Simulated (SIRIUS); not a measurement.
## ZnSe: 7 runs along one coordinate

System: ZnSe (2 atoms in the cell).
Method: Kohn-Sham DFT of a periodic cell, PBEsol, dojo-sr-pbesol-0.4.1-standard, no spin polarisation (SIRIUS 7.10.0).

The 7 runs differ only in the geometry, by an even scaling of the cell at fixed fractional positions. The structure derives from an entry of the Crystallography Open Database.

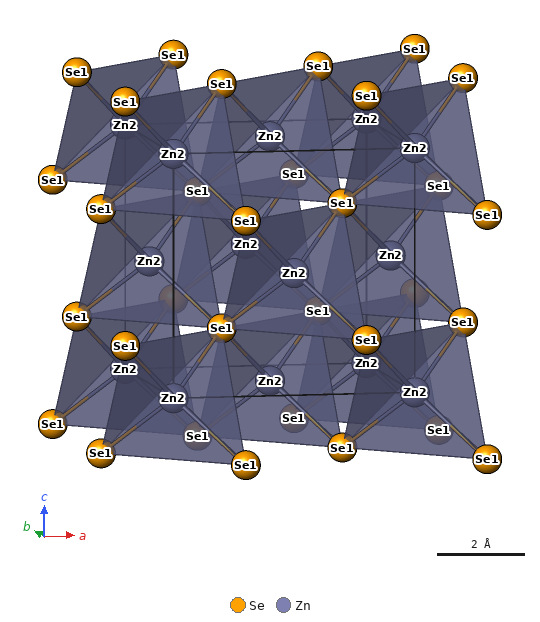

Figure 1. The structure of run 4 (polyhedral view of the cell 4 times as large as that of the calculation, set on its symmetry axes, seen slightly off an axis; polyhedra are completed across the faces of the cell; atoms are numbered from 1 in the order of the input).

### Input of run 4
```
{
  "control": {
    "processing_unit": "cpu",
    "verbosity": 2,
    "num_bands_to_print": 27,
    "print_forces": true,
    "print_stress": true
  },
  "parameters": {
    "electronic_structure_method": "pseudopotential",
    "xc_functionals": ["XC_GGA_X_PBE_SOL", "XC_GGA_C_PBE_SOL"],
    "gk_cutoff": 9.3,
    "pw_cutoff": 18.6,
    "ngridk": [8, 8, 8],
    "shiftk": [0, 0, 0],
    "smearing": "fermi_dirac",
    "smearing_width": 0.0018374661,
    "num_bands": 27,
    "num_mag_dims": 0,
    "num_dft_iter": 100,
    "energy_tol": 1e-08,
    "density_tol": 1e-06
  },
  "iterative_solver": {
    "type": "davidson",
    "min_tolerance": 1e-09,
    "tolerance_scale": [0.1, 0.25]
  },
  "mixer": {
    "type": "anderson",
    "beta": 0.7,
    "max_history": 8
  },
  "settings": {
    "tol_ne": 1e-10,
    "pseudo_grid_cutoff": 6.5
  },
  "unit_cell": {
    "lattice_vectors": [
      [0.0, 5.355105891965, 5.355105891965],
      [5.355105891965, 0.0, 5.355105891965],
      [5.355105891965, 5.355105891965, 0.0]
    ],
    "atom_coordinate_units": "lattice",
    "atom_types": ["Se", "Zn"],
    "atom_files": {
      "Zn": "Zn.json",
      "Se": "Se.json"
    },
    "atoms": {
      "Se": [
        [0.75, 0.75, 0.75]
      ],
      "Zn": [
        [0.0, 0.0, 0.0]
      ]
    }
  }
}
```

Command:
```bash
upf_to_json Zn.upf
upf_to_json Se.upf
OMP_NUM_THREADS=1 sirius.scf --input=sirius.json --output=out.json --task=0
```

Run 2 differs from it as follows:
```diff
-      [0.0, 5.355105891965, 5.355105891965],
-      [5.355105891965, 0.0, 5.355105891965],
-      [5.355105891965, 5.355105891965, 0.0]
+      [0.0, 5.282730724042, 5.282730724042],
+      [5.282730724042, 0.0, 5.282730724042],
+      [5.282730724042, 5.282730724042, 0.0]
```

### Results, with one run withheld

```tsv
run	volume per atom (Å³)	free energy per atom, from the lowest run given (meV)	pressure (GPa)	gap on the mesh (eV)
1	21.391	8.76	3.09	1.42
2	21.846	?	?	?
3	22.301	0.00	0.09	1.25
4	22.757	1.56	−1.18	1.17
5	23.212	6.52	−2.31	1.09
6	23.667	14.52	−3.32	1.02
7	24.122	25.22	−4.22	0.95
```

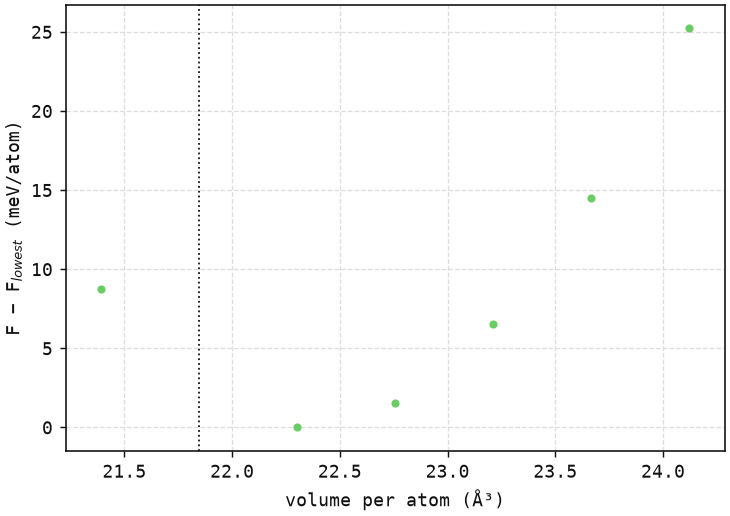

Figure 2. Free energy per atom of the runs given; the dotted line marks run 2.

Fit the runs given and predict run 2.

A cubic polynomial in V^(−2/3) (the Birch–Murnaghan form), fitted to the 6 runs given, misses them by under 0.01 meV per atom. With x = V^(−2/3) − 0.12408 Å⁻², it reads F = 2.579 − 2569.1 x + 6.3406e+05 x² + 1.4331e+06 x³ (meV per atom). At run 2 it gives 2.25 meV per atom, and the run itself gives 2.25. The slope of the fit gives a pressure −dF/dV of 1.51 GPa there, and the run prints 1.51 GPa. The fit has its minimum at 22.334 Å³ per atom, where V d²F/dV² gives 65.2 GPa: the bulk modulus at this level, since symmetry fixes the shape and the positions. The gap on the mesh goes, without turning, from 1.42 eV in run 1 to 0.95 eV in run 7; run 2 has 1.33 eV. These are gaps of this functional on this mesh, which can miss the band edges; they aren't the measured gap.

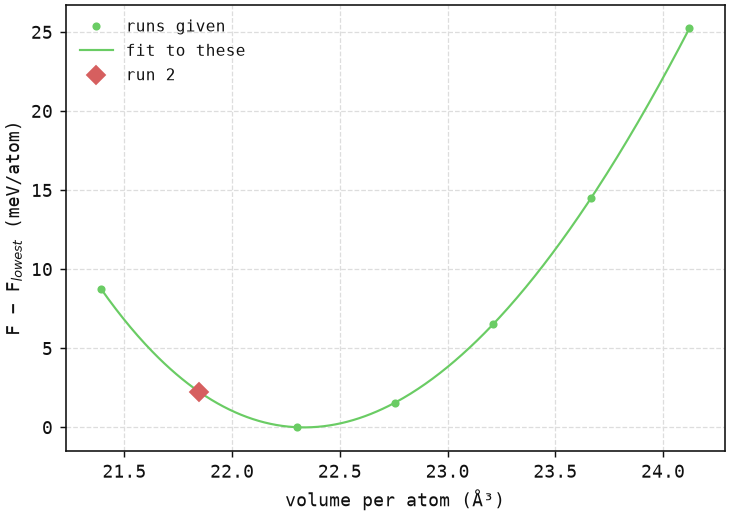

Figure 3. The fit and the withheld run.

### Some lines of the output (run 2)
```
[...]
[find] Total energy                   :    -330.07528108 (Ha),    -660.15056216 (Ry)
[find] Free energy (E-TS)             :    -330.07528108 (Ha),    -660.15056216 (Ry)
[find] band gap (eV)                  :       1.33147332
[find] Efermi                         :       0.35243775
[find] Total energy                   :    -330.07528108 (Ha),    -660.15056217 (Ry)
[find] Free energy (E-TS)             :    -330.07528108 (Ha),    -660.15056217 (Ry)
[find] band gap (eV)                  :       1.33153949
[find] Efermi                         :       0.35244274
[find] band gap (eV)                  :       1.33152433
[find] Efermi                         :       0.35244401
[find] band gap (eV)                  :       1.33152004
[find] Efermi                         :       0.35244365
[find] band gap (eV)                  :       1.33152540
[find] Efermi                         :       0.35244318
```

Timing: 7 timed runs behind this (PBEsol single point; inputs of 2 atoms) needed 60 to 68 s of wall time each (median 63 s), on one thread of Arm Neoverse V2. The hosts were shared, so the times are rough.
